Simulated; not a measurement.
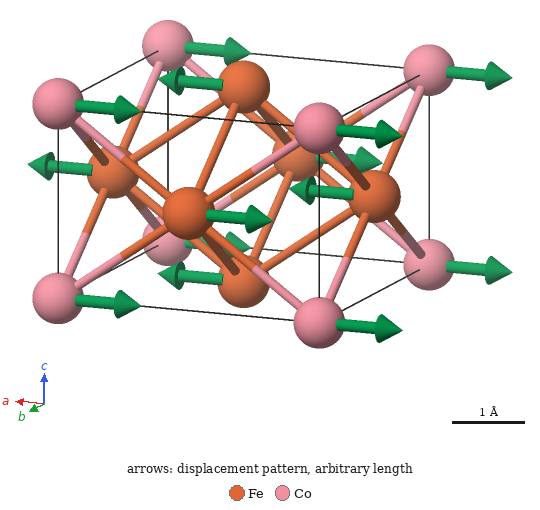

Normal modes of solid Fe$_{3}$Co, space group P4/mmm (No. 123), at the zone centre. The optical levels lie at 180 (×2), 208, 210, 281 (×2), 286, 327 (×2) cm⁻¹. One mode is drawn. The green arrows give the relative displacements of the atoms. Style: ball-and-stick. Shown: the cell of the calculation, from a free direction.

The calculation used an electronic-structure code, DFT PBEsol, scalar-relativistic, plane waves, PAW. (plane-wave cutoff 420 eV; k-point mesh 10 × 10 × 16; occupations gaussian; smearing width 0.2 eV; collinear spin)

The frequencies depend somewhat on the k-mesh and the smearing.

Which of these frequencies is the drawn mode's?

Answer. The level at 180 cm⁻¹. This is the E_u mode (doubly degenerate; one member of the set is drawn), the lowest optical level, infrared-active by symmetry. All motion is along a; the kinetic energy is shared as Fe 75 %, Co 25 %. In this calculation the crystal has no gap, so free carriers would screen its infrared response.

The PBEsol phonon run behind this took 9.3 min on 2 threads of Arm Neoverse V2, with a peak memory of 3.3 GiB. Launch command: `dft run input.yaml --threads 2 --pin off --max-ram 6144MiB --backend cpu --events-out ev --progress --plain --runs-dir out`. The host was shared, and the program was a development build.
